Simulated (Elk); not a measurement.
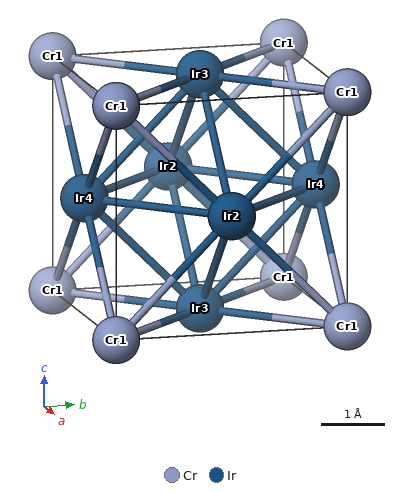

*The structure as given in the input (ball-and-stick view of the cell of the calculation, seen slightly off an axis; atoms are numbered from 1 in the order of the input).*

Near neighbours in the crystal (not all of them lie inside the picture): Cr has 12 Ir at 2.70 Å; Ir has 4 Cr at 2.70 Å and 8 Ir at 2.70 Å.

**CrIr3: single-point calculation (part 1 of 2)**

- system: CrIr3 (Pm-3m, 4 atoms in the cell)
- method: DFT, PBE, all-electron APW+lo, Dirac cores, scalar-relativistic bands, spin-polarised (Elk 11.2.3 (patched build))

The structure derives from a Materials Project entry. It belongs to a series of runs on one base structure; here: magnetic structure factors without spin-orbit coupling, Elk.

## Input file (elk.in)
```
tasks
  0
  195
  196

xctype
  20

rgkmax
  7.5

gmaxvr
  14.0

lmaxapw
  9

lmaxo
  7

lmaxi
  2

nrmtscf
  1.5

nempty
  14

epspot
  1e-06

epsengy
  1e-05

maxscl
  160

lradstp
  4

swidth
  0.0018375

hmaxvr
  5.0

reducebf
  0.5

spinpol
  .true.

sppath
  './'

avec
  7.20767511283 0.00000000000 0.00000000000
  0.00000000000 7.20767511283 0.00000000000
  0.00000000000 0.00000000000 7.20767511283

atoms
  2
  'Cr.in'
  1
  0.000000000000 0.000000000000 0.000000000000   0.00000 0.00000 0.50000
  'Ir.in'
  3
  0.000000000000 0.500000000000 0.500000000000   0.00000 0.00000 -0.50000
  0.500000000000 0.500000000000 0.000000000000   0.00000 0.00000 -0.50000
  0.500000000000 0.000000000000 0.500000000000   0.00000 0.00000 -0.50000

ngridk
  8 8 8
```

## Species file Cr.in
```
 'Cr'                                       : spsymb
 'chromium'                                 : spname
  -24.0000                                  : spzn
   94783.09202                              : spmass
  0.408248E-06    2.0100    49.5382    500    : rminsp, rmt, rmaxsp, nrmt
  10                                        : nstsp
   1   0   1   2.00000  T                   : nsp, lsp, ksp, occsp, spcore
   2   0   1   2.00000  T
   2   1   1   2.00000  T
   2   1   2   4.00000  T
   3   0   1   2.00000  F
   3   1   1   2.00000  F
   3   1   2   4.00000  F
   3   2   2   3.00000  F
   3   2   3   2.00000  F
   4   0   1   1.00000  F
   1                                        : apword
    0.1500   0  F                           : apwe0, apwdm, apwve
   0                                        : nlx
   6                                        : nlorb
   0   2                                    : lorbl, lorbord
    0.1500   0  F                           : lorbe0, lorbdm, lorbve
    0.1500   1  F
   1   2                                    : lorbl, lorbord
    0.1500   0  F                           : lorbe0, lorbdm, lorbve
    0.1500   1  F
   2   2                                    : lorbl, lorbord
    0.1500   0  F                           : lorbe0, lorbdm, lorbve
    0.1500   1  F
   0   2                                    : lorbl, lorbord
    0.1500   0  F                           : lorbe0, lorbdm, lorbve
   -2.7020   0  T
   1   2                                    : lorbl, lorbord
    0.1500   0  F                           : lorbe0, lorbdm, lorbve
   -1.6530   0  T
   2   2                                    : lorbl, lorbord
    0.1500   0  F                           : lorbe0, lorbdm, lorbve
   -0.1134   0  T
```

## Species file Ir.in
```
 'Ir'                                       : spsymb
 'iridium'                                  : spname
  -77.0000                                  : spzn
   350390.1562                              : spmass
  0.227921E-06    2.3500    45.0507    700    : rminsp, rmt, rmaxsp, nrmt
  22                                        : nstsp
   1   0   1   2.00000  T                   : nsp, lsp, ksp, occsp, spcore
   2   0   1   2.00000  T
   2   1   1   2.00000  T
   2   1   2   4.00000  T
   3   0   1   2.00000  T
   3   1   1   2.00000  T
   3   1   2   4.00000  T
   3   2   2   4.00000  T
   3   2   3   6.00000  T
   4   0   1   2.00000  T
   4   1   1   2.00000  T
   4   1   2   4.00000  T
   4   2   2   4.00000  T
   4   2   3   6.00000  T
   4   3   3   6.00000  F
   4   3   4   8.00000  F
   5   0   1   2.00000  T
   5   1   1   2.00000  F
   5   1   2   4.00000  F
   5   2   2   4.00000  F
   5   2   3   3.00000  F
   6   0   1   2.00000  F
   1                                        : apword
    0.1500   0  F                           : apwe0, apwdm, apwve
   0                                        : nlx
   7                                        : nlorb
   0   2                                    : lorbl, lorbord
    0.1500   0  F                           : lorbe0, lorbdm, lorbve
    0.1500   1  F
   1   2                                    : lorbl, lorbord
    0.1500   0  F                           : lorbe0, lorbdm, lorbve
    0.1500   1  F
   2   2                                    : lorbl, lorbord
    0.1500   0  F                           : lorbe0, lorbdm, lorbve
    0.1500   1  F
   3   2                                    : lorbl, lorbord
    0.1500   0  F                           : lorbe0, lorbdm, lorbve
    0.1500   1  F
   3   2                                    : lorbl, lorbord
    0.1500   0  F                           : lorbe0, lorbdm, lorbve
   -2.2294   0  T
   1   2                                    : lorbl, lorbord
    0.1500   0  F                           : lorbe0, lorbdm, lorbve
   -1.8716   0  T
   2   2                                    : lorbl, lorbord
    0.1500   0  F                           : lorbe0, lorbdm, lorbve
   -0.2478   0  T
```

Command:
```bash
OMP_NUM_THREADS=2 elk
```

## Standard output
```
┌─────────────────────────────────┐
│ Elk code version 11.2.3 started │
└─────────────────────────────────┘

Info(readinput): the functional depends on the density's gradient
 twice the muffin-tin radial points are taken where nrmtscf is not given

┌──────────────────┐
│ Current task : 0 │
└──────────────────┘

Warning(gndstate): core states of species 2 leak from the muffin-tin :   0.2338193540E-02

┌────────────────────┐
│ Current task : 195 │
└────────────────────┘

Info(sfacrho): density structure factors written to SFACRHO.OUT

 Energy window :   -1100000.000       1100000.000

┌────────────────────┐
│ Current task : 196 │
└────────────────────┘

Info(sfacmag): magnetic structure factors written to SFACMAG_j.OUT
 for magnetic components j =  1
 (this corresponds to the z-component of the magnetisation)

 Energy window :   -1100000.000       1100000.000

┌──────────────────┐
│ Elk code stopped │
└──────────────────┘
```

## INFO.OUT (set-up, first and last loops)
```
┌─────────────────────────┐
│ Elk code version 11.2.3 │
└─────────────────────────┘

All units are atomic (Hartree, Bohr, etc.)

┌─────────────────────────────────────────────────┐
│ Ground-state run starting from atomic densities │
└─────────────────────────────────────────────────┘

Lattice vectors :
   7.207675113       0.000000000       0.000000000
   0.000000000       7.207675113       0.000000000
   0.000000000       0.000000000       7.207675113

Reciprocal lattice vectors :
  0.8717353667       0.000000000       0.000000000
   0.000000000      0.8717353667       0.000000000
   0.000000000       0.000000000      0.8717353667

Unit cell volume      :    374.4429064
Brillouin zone volume :   0.6624513623

Muffin-tin inner radius fraction :   0.1000000000E-01

Nuclei treated as point charges

Species : 1 (Cr)
 parameters loaded from : Cr.in
 name : chromium
 nuclear charge    :   -24.00000000
 electronic charge :    24.00000000
 atomic mass :    94783.09202
 muffin-tin radius :    2.010000000
 number of radial points in muffin-tin :    749
 inner part over the whole radius :   0.9547576824E-02
 number on inner part of muffin-tin    :    529
 approximate nuclear radius :   0.6987106690E-04
 number of mesh points to nuclear radius :    263
 atomic positions (lattice), magnetic fields (Cartesian) :
  1 :   0.00000000  0.00000000  0.00000000    0.00000000  0.00000000  0.50000000

Species : 2 (Ir)
 parameters loaded from : Ir.in
 name : iridium
 nuclear charge    :   -77.00000000
 electronic charge :    77.00000000
 atomic mass :    350390.1562
 muffin-tin radius :    2.350000000
 number of radial points in muffin-tin :   1049
 inner part over the whole radius :   0.9927813085E-02
 number on inner part of muffin-tin    :    757
 approximate nuclear radius :   0.1024342351E-03
 number of mesh points to nuclear radius :    413
 atomic positions (lattice), magnetic fields (Cartesian) :
  1 :   0.00000000  0.50000000  0.50000000    0.00000000  0.00000000 -0.50000000
  2 :   0.50000000  0.50000000  0.00000000    0.00000000  0.00000000 -0.50000000
  3 :   0.50000000  0.00000000  0.50000000    0.00000000  0.00000000 -0.50000000

Total number of atoms per unit cell :    4
Total muffin-tin volume :    197.1002810
 ratio of muffin-tin to unit cell volume :   0.5263827344

Spin treatment :
 spin-polarised
 global magnetic field (Cartesian) :    0.000000000       0.000000000       0.000000000
 collinear magnetisation in z-direction

Number of Bravais lattice symmetries :   48
Number of crystal symmetries         :   48
Crystal has inversion symmetry
Real symmetric eigensolver will be used

k-point grid :      8     8     8
k-point offset :    0.000000000       0.000000000       0.000000000
k-point set is reduced with full crystal symmetry group
Total number of k-points :       35

Muffin-tin radius times maximum |G+k| :    7.500000000
 using average radius
Maximum |G+k| for APW functions       :    3.311258278
Maximum (1/2)|G+k|²                   :    5.482215692
Maximum |G| for potential and density :    14.00000000
Constant for pseudocharge density :    8
 order of it for each species :   15  15
 order of it for pair densities of each species (exact exchange by exxq0 0: 16) :    8  12
Radial integration step length :    4

G-vector grid sizes :     35    35    35
Number of G-vectors :    17269

Maximum angular momentum used for
 APW functions            :    9
 outer part of muffin-tin :    7
 inner part of muffin-tin :    2

Total nuclear charge    :   -255.0000000
Total core charge       :    154.0000000
Total valence charge    :    101.0000000
Total excess charge     :    0.000000000
Total electronic charge :    255.0000000

Effective Wigner radius, rₛ :   0.7051025294

Number of empty states         :     56
Total number of valence states :    214
Total number of core states    :    154

Third-order local-orbitals added for an l without core states : T
Total number of local-orbitals :    137

Exchange-correlation functional :     20     0     0
 Perdew-Burke-Ernzerhof, Phys. Rev. Lett. 77, 3865 (1996)
 gradient requirement :    1
 generalised gradient approximation (GGA)

Smearing type :    3
 Fermi-Dirac
Smearing width :   0.1837500000E-02
Effective electronic temperature (K) :    580.2366081

Mixing type :    3
 Broyden mixing, J. Phys. A: Math. Gen. 17, L317 (1984)

Kohn-Sham potential initialised from atomic data

┌──────────────────────────────┐
│ Self-consistent loop started │
└──────────────────────────────┘

┌─────────────────┐
│ Loop number : 1 │
└─────────────────┘

Energies :
 Fermi                       :     0.37976308409564
 sum of occupied eigenvalues :     -33493.378500474
 electron kinetic            :      62108.867419504
 core electron kinetic       :      59723.544003465
 Coulomb                     :     -115639.46429233
 Coulomb potential           :     -94122.047372398
 nuclear-nuclear             :     -5499.8950491875
 electron-nuclear            :     -126290.85258314
 Hartree                     :      16151.283339992
 Madelung                    :     -68578.440606135
 xc potential                :     -1480.0540567096
 xc effective B-field        :    -0.39564943724179E-01
 external B-field            :      0.0000000000000
 exchange                    :     -1080.0327786672
 correlation                 :     -15.332576147767
 electron entropic           :    -0.20565717136273E-03
 total energy                :     -54625.962433303
 (external B-field energy excluded from total)

Charges :
 core                        :    154.0000000
 valence                     :    101.0000000
 interstitial                :    9.015946904
 muffin-tins (core leakage)
  species : 1 (Cr)
   atom 1                    :    19.50349250     ( -0.7298635634E-06)
  species : 2 (Ir)
   atom 1                    :    75.49352020     (  0.2528520102E-02)
   atom 2                    :    75.49352020     (  0.2528520102E-02)
   atom 3                    :    75.49352020     (  0.2528520102E-02)
 total in muffin-tins        :    245.9840531
 total calculated charge     :    254.9915632
 total charge                :    255.0000000
 error                       :   0.8436757998E-02
```

Run time: the Elk run behind this (4 atoms in its input) took 4.3 min of wall time on 2 threads of Arm Neoverse V2. The host was shared with other jobs.
